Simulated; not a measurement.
Run report: InSb, single-point calculation

The run: single-point calculation of InSb (slab, 8 atoms in the cell). Method and program: DFT, r2SCAN, plane waves, PAW, no spin polarisation.

The structure derives from an entry of the Crystallography Open Database. Figures and captions count atoms from 1; the log counts them from 0 in places.

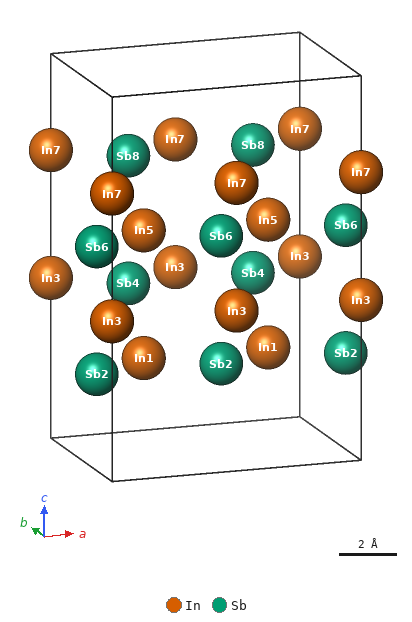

Figure 1. The structure (spheres-only view of the 2 × 1 repeat of the cell, with the vacuum cut short, seen slightly off an axis; atoms are numbered from 1 in the order of the input). An atom can appear more than once, as a periodic image.

**Summary**

- outcome: converged
- electrons treated: 168
- free energy: −73014.3090 eV
- Fermi energy: 1.024 eV
- gap on the k-point mesh: 0.55 eV
- largest force (length of the vector): 1.075 eV/Å
- hardware: 2 threads of AMD EPYC (Zen 5), 32 GiB of memory available, shared host
- wall time: 2.8 min (CPU time 5.6 min)
- peak memory: 4.6 GiB

**Remarks**

Settings noted for this run: hamiltonian.pseudopotentials set to {"kind": "paw", "source": "dft"}; basis.ecutwfc removed.

**Input**
```yaml
crystal:
  lattice:
    - [4.6351943571, 0.0, 0.0]
    - [0.0, 6.555154724, 0.0]
    - [0.0, 0.0, 21.9527915356]
  atoms:
    - { symbol: In, position: [0.5, 0.5, 0.3416422002] }
    - { symbol: Sb, position: [0.0, 0.25, 0.3416422002] }
    - { symbol: In, position: [0.0, 0.0, 0.4472140667] }
    - { symbol: Sb, position: [0.5, 0.75, 0.4472140667] }
    - { symbol: In, position: [0.5, 0.5, 0.5527859333] }
    - { symbol: Sb, position: [0.0, 0.25, 0.5527859333] }
    - { symbol: In, position: [0.0, 0.0, 0.6583577998] }
    - { symbol: Sb, position: [0.5, 0.75, 0.6583577998] }
kpoints:
  mp_grid: { grid: [8, 6, 1] }
hamiltonian:
  xc: r2scan
  pseudopotentials: { kind: paw, source: dft }
scf:
  occupations: { method: gaussian, width: 0.1 }
output:
  forces: true
  eigenvalues: true
  stress: true
efield:
  axis: 3
  dipole_correction: true
  ramp_width: 0.04
```

Launch command:
```bash
dft run input.yaml --threads 2 --pin off --max-ram 5120MiB --backend cpu --events-out ev --progress --plain --runs-dir out
```

**The program's output**
```
Engine: dft, x86_64-unknown-linux-gnu
Pseudopotentials: kind: paw
Pseudopotential: In, paw, valence charge 21, recommended cutoff 870 eV (meta_gga), In.paw
Pseudopotential: Sb, paw, valence charge 21, recommended cutoff 460 eV (normal), Sb.paw
Functional definition: r2SCAN
  parameter k0 = 0.174
  parameter k1 = 0.065
  parameter a1 = 4.9479
  exchange = r2scan_x(k0 = k0, k1 = k1, a1 = a1)
  correlation = r2scan_c
Crystal: 8 atoms, lattice volume = 667.023 Å³
Basis set: ecut = 870 eV, 38869 PW (Γ), exchange–correlation on 180×256×864 points (64 copies of the dense FFT grid, shifted against one another)
Bands: 101, of which v1, the nominal top of the filled ones, is band 84 counted from 1 (83 counted from 0)
Symmetry: 2 space group operations
k-points: 20 of 48 (time reversal used)
Non-local potential: In, projectors of the file, l = 0: 3, l = 1: 3, l = 2: 2, l = 3: 2
Non-local potential: Sb, projectors of the file, l = 0: 2, l = 1: 4, l = 2: 3, l = 3: 2
PAW form: soft (Blöchl's): semilocal exchange-correlation on the pseudo side does not see the compensation charge
PAW frozen core: In, regenerated for the run's functional (the file was generated under x = pbe(κ = 0.804, μ = 0.2195149727645171), c = pbe(β = 0.06672455060314922))
PAW frozen core: Sb, regenerated for the run's functional (the file was generated under x = pbe(κ = 0.804, μ = 0.2195149727645171), c = pbe(β = 0.06672455060314922))
PAW one-centre angular grid: In, 590 points (default); XC on 160 Gauss nodes
PAW one-centre angular grid: Sb, 590 points (default); XC on 224 Gauss nodes
Initial density: superposition of atomic densities (neutral atoms: chi_scale 0, normalization atom)
Initial wavefunctions: pseudopotential atomic-orbital guess
Functional: x = r2scan, c = r2scan; τ floored in thin density (d = 2e-4 eV/Å³)
iter 1 solved again at ethr=2.17e-3 eV; its pass at ethr=3.10e-3 eV (dr2=3.65e0 eV) is discarded
SCF iter   1: F=—  HF=-73014.830449 eV  |F-HF|=—  |Δ(HF+E_count)|=         —  Δρ=1.70e-2  dr2=3.66e0  dr2_τ=7.46e-2  ethr=2.17e-3  p=0.000 e·Å  D=6.00e-15 V/Å  ΔV_dip=-0.00 eV  dr2_dipole=4.26e-12  V_vac-E_F(+/−)=5.39/5.39 eV  ⟨swp⟩=1.8  Hψ=10024  notcnv=0
efield: sawtooth ramp at fractional position 0.9800 (placed from the atoms, in the widest stretch of the axis that holds none; the zero of the levels goes with the place), width 0.0400; the density the first Hamiltonian is built on has a dipole p = 0.000 e·Å; the dipole correction subtracts the counter field D = 6.00e-15 V/Å, which shifts the + side's vacuum level by -0.00 eV against the − side's; the planar-averaged density in the ramp window peaks in size at 7.1e-8 e/Å³
preconditioner: auto → Resta (q_TF=auto, 2.168 Å⁻¹)  ε∞=1.8  [insulator: Δε(μ)=0.673 eV  Ē_g=13.949 eV  σ=0.100 eV  W_gap=1.00  n_scr=112 (ndim 8)  ℏωp=12.2 eV  f_vac=0.552  D(μ)=0.00/eV (n_scr^D=0)  ε∞_Penn≈1.8  vacuum switching on, ρ_ref=1.4e-2 e/Å³]
SCF iter   2: F=—  HF=-73014.248928 eV  |F-HF|=—  |Δ(HF+E_count)|=   5.82e-1  Δρ=7.92e-3  dr2=4.73e-1  dr2_τ=7.83e-2  ethr=2.17e-3  p=-0.000 e·Å  D=-1.18e-6 V/Å  ΔV_dip=0.00 eV  dr2_dipole=3.53e-10  V_vac-E_F(+/−)=4.58/4.58 eV  ⟨swp⟩=3.9  Hψ=4227  notcnv=0  defer=57
SCF iter   3: F=—  HF=-73014.298363 eV  |F-HF|=—  |Δ(HF+E_count)|=   4.94e-2  Δρ=4.30e-3  dr2=2.14e-1  dr2_τ=1.09e-2  ethr=2.82e-4  p=0.000 e·Å  D=3.52e-6 V/Å  ΔV_dip=-0.00 eV  dr2_dipole=1.08e-8  V_vac-E_F(+/−)=4.67/4.68 eV  ⟨swp⟩=2.5  Hψ=2662  notcnv=0  defer=194
SCF iter   4: F=—  HF=-73014.322697 eV  |F-HF|=—  |Δ(HF+E_count)|=   2.43e-2  Δρ=1.91e-3  dr2=1.36e-1  dr2_τ=2.32e-3  ethr=1.27e-4  p=-0.000 e·Å  D=-2.60e-5 V/Å  ΔV_dip=0.00 eV  dr2_dipole=4.47e-7  V_vac-E_F(+/−)=4.27/4.27 eV  ⟨swp⟩=2.3  Hψ=2187  notcnv=0  defer=194
SCF iter   5: F=—  HF=-73014.307559 eV  |F-HF|=—  |Δ(HF+E_count)|=   1.51e-2  Δρ=5.56e-4  dr2=1.92e-3  dr2_τ=1.63e-4  ethr=8.09e-5  p=0.000 e·Å  D=8.59e-5 V/Å  ΔV_dip=-0.00 eV  dr2_dipole=5.29e-6  V_vac-E_F(+/−)=4.36/4.36 eV  ⟨swp⟩=1.9  Hψ=2280  notcnv=0  defer=196
SCF iter   6: F=—  HF=-73014.308313 eV  |F-HF|=—  |Δ(HF+E_count)|=   7.54e-4  Δρ=2.00e-4  dr2=4.76e-4  dr2_τ=2.55e-5  ethr=1.14e-6  p=-0.002 e·Å  D=-5.05e-4 V/Å  ΔV_dip=0.01 eV  dr2_dipole=1.79e-4  V_vac-E_F(+/−)=4.35/4.34 eV  ⟨swp⟩=2.6  Hψ=3305  notcnv=0  defer=196
SCF iter   7: F=—  HF=-73014.309277 eV  |F-HF|=—  |Δ(HF+E_count)|=   9.64e-4  Δρ=2.31e-4  dr2=9.62e-3  dr2_τ=1.18e-5  ethr=2.83e-7  p=0.011 e·Å  D=2.93e-3 V/Å  ΔV_dip=-0.06 eV  dr2_dipole=6.02e-3  V_vac-E_F(+/−)=4.31/4.37 eV  ⟨swp⟩=2.1  Hψ=2404  notcnv=0  defer=196  recentre
SCF iter   8: F=—  HF=-73014.308481 eV  |F-HF|=—  |Δ(HF+E_count)|=   7.95e-4  Δρ=9.41e-5  dr2=9.13e-5  dr2_τ=2.83e-6  ethr=2.83e-7  p=-0.001 e·Å  D=-2.18e-4 V/Å  ΔV_dip=0.00 eV  dr2_dipole=3.24e-5  V_vac-E_F(+/−)=4.34/4.34 eV  ⟨swp⟩=2.0  Hψ=2071  notcnv=0  defer=196
SCF iter   9: F=—  HF=-73014.309009 eV  |F-HF|=—  |Δ(HF+E_count)|=   5.28e-4  Δρ=1.93e-5  dr2=4.39e-6  dr2_τ=2.06e-7  ethr=5.44e-8  p=-0.000 e·Å  D=-4.41e-5 V/Å  ΔV_dip=0.00 eV  dr2_dipole=1.42e-6  V_vac-E_F(+/−)=4.34/4.34 eV  ⟨swp⟩=2.0  Hψ=2307  notcnv=0  defer=196
SCF iter  10: F=—  HF=-73014.309014 eV  |F-HF|=—  |Δ(HF+E_count)|=   4.25e-6  Δρ=3.48e-6  dr2=1.15e-7  dr2_τ=1.55e-8  ethr=2.62e-9  p=-0.000 e·Å  D=-3.42e-6 V/Å  ΔV_dip=0.00 eV  dr2_dipole=1.38e-8  V_vac-E_F(+/−)=4.34/4.34 eV  ⟨swp⟩=2.0  Hψ=2260  notcnv=0  defer=196
SCF iter  11: F=-73014.309014 eV  HF=-73014.309014 eV  |F-HF|=9.88e-9  |Δ(HF+E_count)|=   1.62e-7  Δρ=1.22e-6  dr2=8.73e-9  dr2_τ=9.62e-10  ethr=5.95e-11  p=0.000 e·Å  D=4.56e-7 V/Å  ΔV_dip=-0.00 eV  dr2_dipole=4.87e-11  V_vac-E_F(+/−)=4.34/4.34 eV  ⟨swp⟩=14.3  Hψ=10421  notcnv=0
SCF 1 converged in 11 iterations: F = -73014.309014 eV  dr2 = 8.73e-9
  greatest PAW one-centre occupation: 1.000 electrons in one spin orbital (limit 2), on the Sb atom at site 7 (counted from 0), in its partial waves of l = 1
```

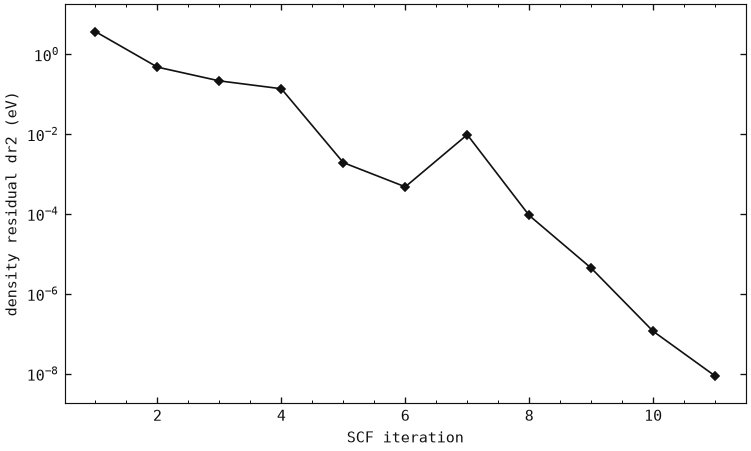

Figure 2. Convergence of the self-consistent field: density residual dr2 against the SCF iteration. The residual comes down, with one marked jump up, by a factor of about 20, at step 7.

```
SCF converged after 11 iterations
Free energy (F): -73014.309014 eV
Harris-Foulkes:  -73014.309014 eV  (|F-HF|=9.88e-9)
Internal energy: -73014.309011 eV  (E = F + TS)
E sigma→0 (E₀):  -73014.309012 eV
Entropy (-TS):   -0.000003 eV (-0.000 meV/atom)
Fermi energy:    1.024395 eV
Dipole field:    D = -0.000005 V/Å  (p = -0.000017 e·Å, saw-weighted, corrected)
Work function:   Φ+ = 4.3361 eV   Φ− = 4.3360 eV
Levels:          The Fermi level and band energies are counted from a zero that moves with the ramp; work functions are not
--- Per-component energies (eV) ---
  E_band       = -6916.187320
  E_kinetic    = 4943.328615
  E_local      = -150068.468265  (includes V_loc(G=0)·N_el)
  E_nonlocal   = 5908.034553
  E_hartree    = 70029.608327
  E_xc         = -4505.185053
  E_vxc        = -2107.911852  (∫ρ·V_xc dr)
  E_paw        = -32481.087592  (= ΣΔE_a)
  E_vpaw       = -5816.799081  (= ΣTr[D̂ρ^β])
  E_aug_tail   = 0.000146  (compensation charges beyond the density's cutoff)
  E_vtau       = 166.427714  (kinetic-family band-sum trace: ∫τ·v_τ [+ j·A + Jᵃ·Aᵃ] dr)
  E_efield     = 0.000000  (sawtooth field / dipole correction)
  E_vefield    = 0.000000  (∫n·V_field dr)
  E_ewald      = 33162.683404
  E_core_change = -3.223146  (= ΣΔE_core)
  E_smearing   = -0.000003  (= −TS)
  E_closure    = -0.000000  (closes the sum)
  Σ components = -73014.309014   (vs F -73014.309014, Δ=0.00e0)
--- Forces (eV/Å), atoms counted from 1 ---
  atom   1  In     0.00000000    -0.58890124     0.89975932
  atom   2  Sb     0.00000000     0.04643760    -0.88614139
  atom   3  In     0.00000000     0.06765893    -0.00062936
  atom   4  Sb     0.00000000     0.47478880    -0.40022859
  atom   5  In     0.00000000     0.06764085     0.00060698
  atom   6  Sb     0.00000000     0.47478640     0.40024123
  atom   7  In     0.00000000    -0.58886886    -0.89977657
  atom   8  Sb     0.00000000     0.04644269     0.88612443
  max |Σ_I F_I| component: 4.40e-5 eV/Å
--- Stress (GPa, compression-positive) ---
       -0.367346       0.000000       0.000000
        0.000000      -0.323017       0.000004
        0.000000       0.000003       0.200674
  P = ⅓ Tr σ = -0.1632 GPa (-1.632 kbar)
--- Band table (eV; the first three rows and the last of 20) ---
  k-point 0: bands = ["-117.9350", "-117.9350", "-117.8001", "-117.8001", "-98.4617", "-98.4617", "-98.4495", "-98.4494", "-98.4440", "-98.4439", "-98.0482", "-98.0481", "-98.0299", "-98.0298", "-97.9443", "-97.9443", "-75.5338", "-75.5338", "-75.4026", "-75.4025", "-75.3769", "-75.3769", "-75.3222", "-75.3222", "-75.2951", "-75.2951", "-75.2923", "-75.2923", "-28.4266", "-28.4258", "-28.4206", "-28.4196", "-28.4108", "-28.4103", "-28.4043", "-28.4040", "-28.3939", "-28.3936", "-28.0255", "-28.0254", "-28.0198", "-28.0197", "-27.9317", "-27.9316", "-27.9191", "-27.9190", "-27.8958", "-27.8958", "-14.3822", "-14.3791", "-14.3788", "-14.3776", "-14.3264", "-14.3263", "-14.2864", "-14.2612", "-14.2544", "-14.2349", "-14.2327", "-14.2324", "-14.2261", "-14.2179", "-14.2036", "-14.1822", "-14.1554", "-14.1504", "-14.1500", "-14.1407", "-9.7520", "-8.9331", "-8.1093", "-7.9732", "-4.8939", "-4.2376", "-2.7487", "-1.8133", "-1.5834", "-1.1155", "-0.7658", "-0.4041", "-0.2669", "0.3611", "0.4247", "0.7622", "1.3506", "2.1241", "2.7052", "3.0022", "3.4614", "3.4826", "3.8769", "4.3952", "5.0080", "5.1094", "5.2795", "5.3038", "5.4119", "5.7581", "6.3170", "6.3345", "6.7356"]
  k-point 1: bands = ["-117.9350", "-117.9350", "-117.8001", "-117.8001", "-98.4617", "-98.4617", "-98.4495", "-98.4494", "-98.4440", "-98.4439", "-98.0482", "-98.0481", "-98.0299", "-98.0298", "-97.9443", "-97.9443", "-75.5338", "-75.5338", "-75.4026", "-75.4025", "-75.3769", "-75.3769", "-75.3222", "-75.3222", "-75.2951", "-75.2951", "-75.2923", "-75.2923", "-28.4266", "-28.4258", "-28.4205", "-28.4197", "-28.4107", "-28.4104", "-28.4043", "-28.4041", "-28.3939", "-28.3936", "-28.0255", "-28.0254", "-28.0198", "-28.0197", "-27.9317", "-27.9316", "-27.9191", "-27.9190", "-27.8958", "-27.8958", "-14.3815", "-14.3798", "-14.3786", "-14.3768", "-14.3264", "-14.3263", "-14.2844", "-14.2614", "-14.2528", "-14.2354", "-14.2343", "-14.2327", "-14.2272", "-14.2196", "-14.2030", "-14.1844", "-14.1546", "-14.1499", "-14.1496", "-14.1412", "-9.6740", "-8.8910", "-8.1569", "-8.1558", "-4.6456", "-4.2783", "-3.0541", "-1.5690", "-1.3275", "-1.2501", "-1.0288", "-0.3570", "0.0641", "0.3144", "0.5577", "0.5679", "1.4703", "1.8221", "2.7718", "2.8725", "3.2576", "3.4240", "4.0775", "4.6464", "4.9031", "5.1176", "5.2611", "5.3387", "5.7874", "5.8657", "6.4319", "6.4526", "6.5073"]
  k-point 2: bands = ["-117.9350", "-117.9350", "-117.8001", "-117.8001", "-98.4617", "-98.4617", "-98.4495", "-98.4494", "-98.4440", "-98.4439", "-98.0482", "-98.0481", "-98.0299", "-98.0298", "-97.9443", "-97.9443", "-75.5338", "-75.5338", "-75.4026", "-75.4025", "-75.3769", "-75.3769", "-75.3222", "-75.3222", "-75.2951", "-75.2951", "-75.2923", "-75.2923", "-28.4264", "-28.4260", "-28.4204", "-28.4199", "-28.4106", "-28.4104", "-28.4042", "-28.4041", "-28.3938", "-28.3937", "-28.0255", "-28.0254", "-28.0198", "-28.0197", "-27.9317", "-27.9316", "-27.9191", "-27.9190", "-27.8958", "-27.8958", "-14.3806", "-14.3803", "-14.3777", "-14.3760", "-14.3265", "-14.3264", "-14.2786", "-14.2635", "-14.2488", "-14.2412", "-14.2333", "-14.2326", "-14.2290", "-14.2240", "-14.2007", "-14.1898", "-14.1527", "-14.1501", "-14.1475", "-14.1426", "-9.4479", "-8.8327", "-8.4935", "-8.2907", "-4.2842", "-4.1463", "-3.4199", "-2.1815", "-0.9838", "-0.7778", "-0.7080", "-0.2403", "0.1443", "0.1842", "0.3683", "0.6412", "1.3777", "1.4587", "2.6857", "2.8645", "3.1524", "3.4080", "4.3688", "4.5248", "5.2274", "5.2518", "5.2894", "5.5842", "5.9559", "5.9581", "6.1772", "6.6576", "6.6827"]
  k-point 19: bands = ["-117.9350", "-117.9350", "-117.8001", "-117.8001", "-98.4617", "-98.4617", "-98.4495", "-98.4494", "-98.4440", "-98.4439", "-98.0482", "-98.0481", "-98.0299", "-98.0298", "-97.9443", "-97.9443", "-75.5338", "-75.5338", "-75.4026", "-75.4025", "-75.3770", "-75.3769", "-75.3222", "-75.3222", "-75.2951", "-75.2951", "-75.2923", "-75.2923", "-28.4253", "-28.4253", "-28.4199", "-28.4198", "-28.4112", "-28.4111", "-28.4047", "-28.4046", "-28.3928", "-28.3928", "-28.0242", "-28.0241", "-28.0204", "-28.0203", "-27.9314", "-27.9314", "-27.9195", "-27.9195", "-27.8952", "-27.8952", "-14.3782", "-14.3781", "-14.3594", "-14.3594", "-14.3589", "-14.3589", "-14.2674", "-14.2674", "-14.2481", "-14.2481", "-14.2243", "-14.2243", "-14.2146", "-14.2146", "-14.2050", "-14.2050", "-14.1585", "-14.1585", "-14.1344", "-14.1344", "-8.4832", "-8.4832", "-7.7685", "-7.7685", "-4.7332", "-4.7332", "-4.5533", "-4.5533", "-1.6345", "-1.6345", "-1.3690", "-1.3690", "-0.4544", "-0.4544", "0.1235", "0.1235", "1.4549", "1.4549", "3.4199", "3.4199", "4.5485", "4.5485", "4.9942", "4.9942", "5.3276", "5.3276", "6.0223", "6.0223", "6.2323", "6.2323", "7.2427", "7.2427", "7.4973"]
```

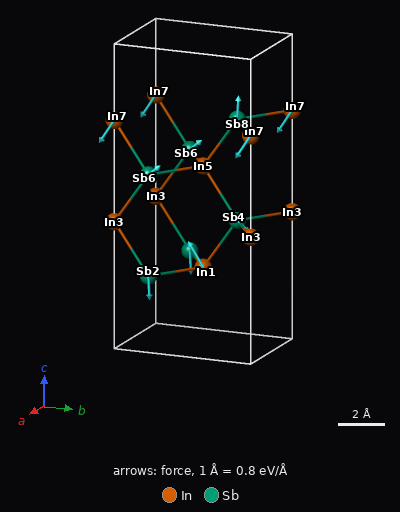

Figure 3. Forces on the atoms as teal arrows (ball-and-stick view of the cell of the calculation, with the vacuum cut short, seen slightly off an axis; atoms are numbered from 1 in the order of the input); the smallest are left out. The largest act on In1, In7 (1.08 eV/Å); Sb2, Sb8 (0.89 eV/Å); Sb4, Sb6 (0.62 eV/Å). The geometry is not a stationary point of this energy.

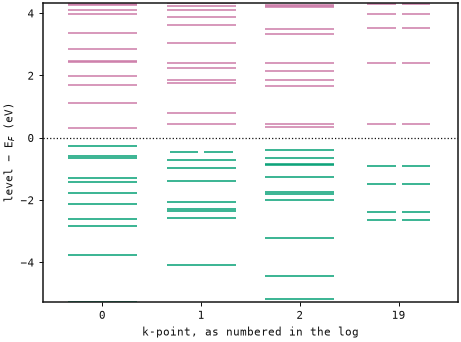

Figure 4. Kohn–Sham levels near the Fermi level (dotted) at the few k-points that the log prints; levels within 0.02 eV of each other stand side by side. Among these points the highest filled and lowest empty levels are 0.59 eV apart; the gap on the full mesh, 0.55 eV, has an edge at a point that isn't printed.
